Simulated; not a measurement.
The structure in question:

```yaml
crystal:
  lattice:
    - [4.58317, 0.00000, 0.00000]
    - [0.00000, 4.58317, 0.00000]
    - [0.00000, 0.00000, 6.64540]
  atoms:
    - { symbol: Ag, position: [0.00000, 0.00000, 0.00000] }
    - { symbol: Ag, position: [0.50000, 0.50000, 0.00000] }
    - { symbol: I, position: [0.00000, 0.50000, 0.72082] }
    - { symbol: I, position: [0.50000, 0.00000, 0.27918] }
```

**Work out the structure from the coordinates.**

The stoichiometry is AgI. The atoms follow space group P4/nmm (No. 129); the Bravais lattice is primitive tetragonal. There are 4 atoms in the cell: 2 Ag, 2 I. The neighbours of Ag are four I in a distorted tetrahedral arrangement at 2.95 Å. Each I atom has four Ag at 2.95 Å around it. The contacts within bonding distance build AgI layers parallel to (001).

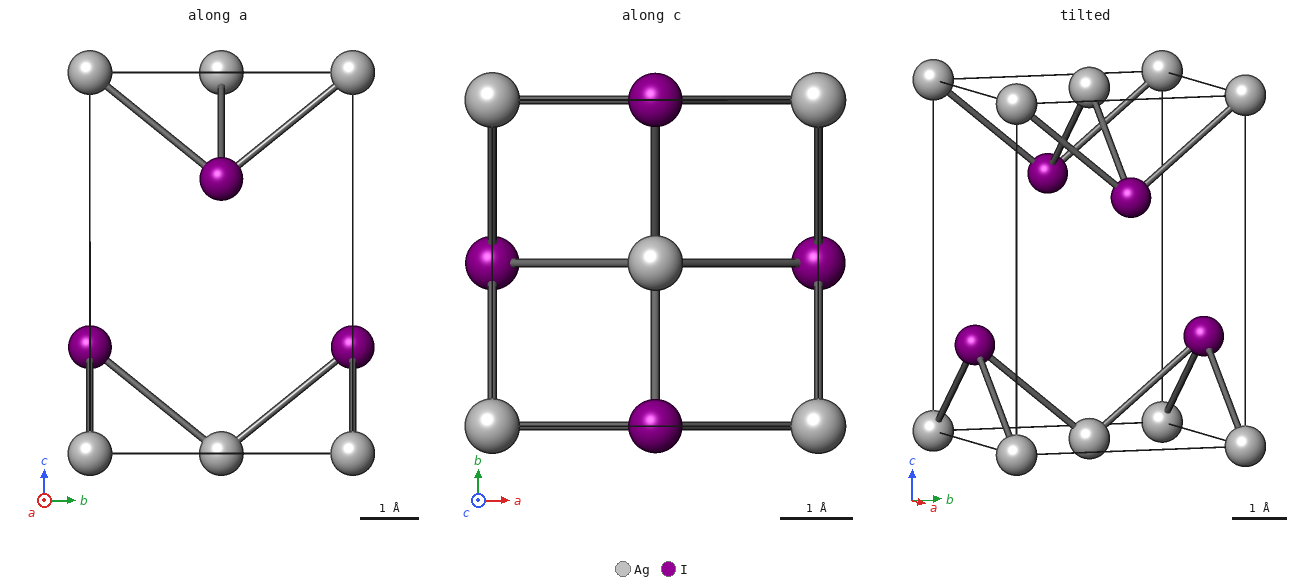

The image is a ball-and-stick drawing of a crystal, viewed along the a axis, along the c axis and slightly off an axis. One conventional unit cell is framed, with atoms on its boundary repeated. Colours: silver light grey, iodine pink.

The structure comes from a structure listed in the Materials Project. The cell was then strained or its atoms displaced on purpose. It was run through an electronic-structure code as a DFT input.

At this level of theory the cell isn't at rest (forces up to 0.6 eV/Å), so its distances can differ from those at equilibrium, the more so the softer the solid.

The PBEsol single point behind this (4 atoms in its input) took 4.7 s on one thread (processor not recorded). The command was `dft run input.yaml --threads 1 --pin off --max-ram 1228MiB --backend cpu --events-out ev --progress --plain --runs-dir out`. The program was a development build.
